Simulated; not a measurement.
System: a (111) slab cut from CaF2 (Fm-3m), ended by F planes, 36 atoms in the cell, the slab at its places in the relaxed adsorbed structure; a = 7.79 Å, b = 7.79 Å, c = 26.83 Å, α = 90.00°, β = 90.00°, γ = 120.00°.

Level of theory: DFT PBE, scalar-relativistic, plane waves, PAW, no spin polarisation, 2×2×1 k mesh, 420 eV cutoff, Gaussian smearing of 0.05 eV.

What does the potential across the slab give for the band edges against vacuum?

From the vacuum level at the right face the ionisation potential is 7.85 eV and the electron affinity 1.63 eV; at the left face they are 7.57 and 1.35 eV. The slab's gap, their difference before rounding, is 6.22 eV. The vacuum levels differ by 0.28 eV, so the slab carries a dipole along its normal. The outermost atoms are 8.1 Å apart, which leaves 18.7 Å of vacuum in a cell 26.8 Å high.

The atoms aren't at rest in this cell (largest force 0.5 eV/Å), so the relaxed material can differ.

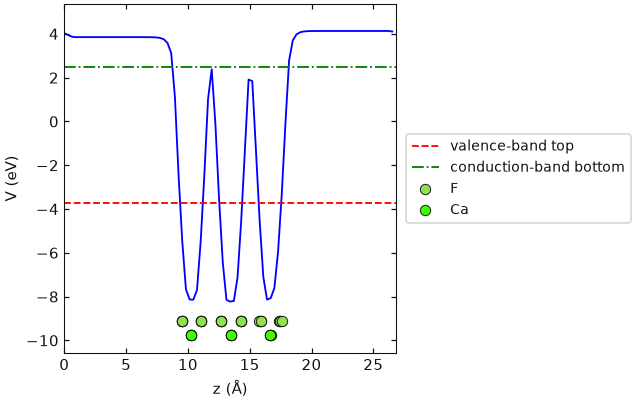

Plane-averaged electrostatic potential energy of an electron across the slab; circles at the bottom mark the heights of the atoms.

Run time: the PBE single point behind this (36 atoms in its input) needed 28 s of wall time on 4 threads of Arm Neoverse V1, with a peak memory of 4.2 GiB. Command: `dft run input.yaml --threads 4 --pin off --max-ram 10240MiB --backend cpu --events-out ev --progress --plain --runs-dir out`. The host was shared, and the program was a development build.
